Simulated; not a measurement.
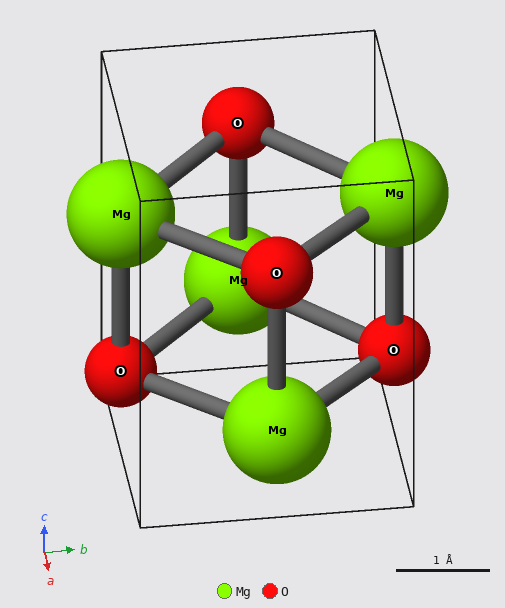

Ball-and-stick drawing of the structure, looking from a general direction. Atoms at the boundary of the conventional unit cell (the box) are drawn once for each face, edge or corner they touch.

- The structure is one of MgO.
- It belongs to space group P4/nmm (No. 129) and has a primitive tetragonal lattice.
- Counting shared atoms by their share gives 2 Mg, 2 O, or 4 atoms.
- Mg sits among six O in a distorted octahedral arrangement at about 2.0 to 2.2 Å. Each O has six Mg in a distorted octahedral arrangement at about 2.0 to 2.2 Å.
- The bonds build a three-dimensional framework.

Source of the structure: a measured structure from the Crystallography Open Database. The cell was then strained or its atoms displaced on purpose. It was run through an electronic-structure code as a DFT input.

At this level of theory the run's own cell isn't at rest (force components up to 1.2 eV/Å), so its distances can differ from those at equilibrium, the more so the softer the solid.

Time and hardware: the PBEsol single point behind this (4 atoms in its input) took 4 s of wall time on 2 threads of Intel Xeon at 2.5 GHz (Skylake/Cascade Lake), with a peak memory of 0.35 GiB. The host was shared, so the time is rough. The program was a development build.
